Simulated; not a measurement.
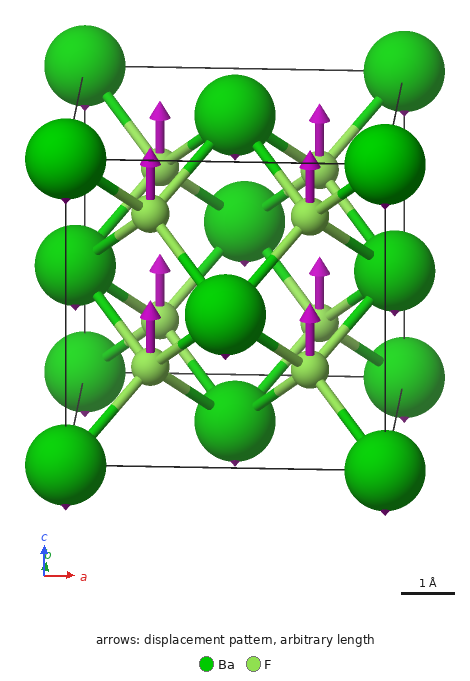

The lowest optical mode of solid BaF2, space group Fm-3m (No. 225), at the zone centre. Displacements are drawn as purple arrows; their common scale and sign are arbitrary. A ball-and-stick model of the conventional cell (4 times the calculation's cell), seen from a free direction. Lengths and directions refer to the drawn axes.

Theory: DFT PBEsol, scalar-relativistic, plane waves, PAW.

Input file:
```yaml
crystal:
  lattice:
    - [0.0, 3.0689008577, 3.0689008577]
    - [3.0689008577, 0.0, 3.0689008577]
    - [3.0689008577, 3.0689008577, 0.0]
  atoms:
    - { symbol: Ba, position: [0.0, 0.0, 0.0] }
    - { symbol: F, position: [0.25, 0.25, 0.25] }
    - { symbol: F, position: [0.75, 0.75, 0.75] }
basis:
  ecutwfc: 420
kpoints:
  mp_grid: { grid: [6, 6, 6] }
hamiltonian:
  xc: pbesol
scf:
  occupations: { method: gaussian, width: 0.05 }
output:
  eigenvalues: true
phonons:
  method: fd
  supercell: [1, 1, 1]
  amplitude: 0.02
  eigenvectors: true
  dielectric: false
```

Command:
```bash
dft run input.yaml --threads 2 --pin off --max-ram 5120MiB --backend cpu --events-out ev --progress --plain --runs-dir out
```

Frequencies are those without the non-analytic (LO–TO) term.

Q: Is this crystal at a minimum with respect to the drawn distortion?

A: Yes: this softest mode has a real frequency, and so have all others here. That speaks for this wave vector alone: the rest of the zone isn't judged here. This is the T₁u mode (triply degenerate; one member of the set is drawn) at 22.3 meV, the lowest optical level, infrared-active by symmetry. The F sublattice moves against the Ba sublattice, along c; the kinetic energy is shared as F 78 %, Ba 22 %.

The PBEsol phonon run behind this took 4 s on 2 threads of Arm Neoverse V2, with a peak memory of 0.37 GiB. The host was shared, and the program was a development build.
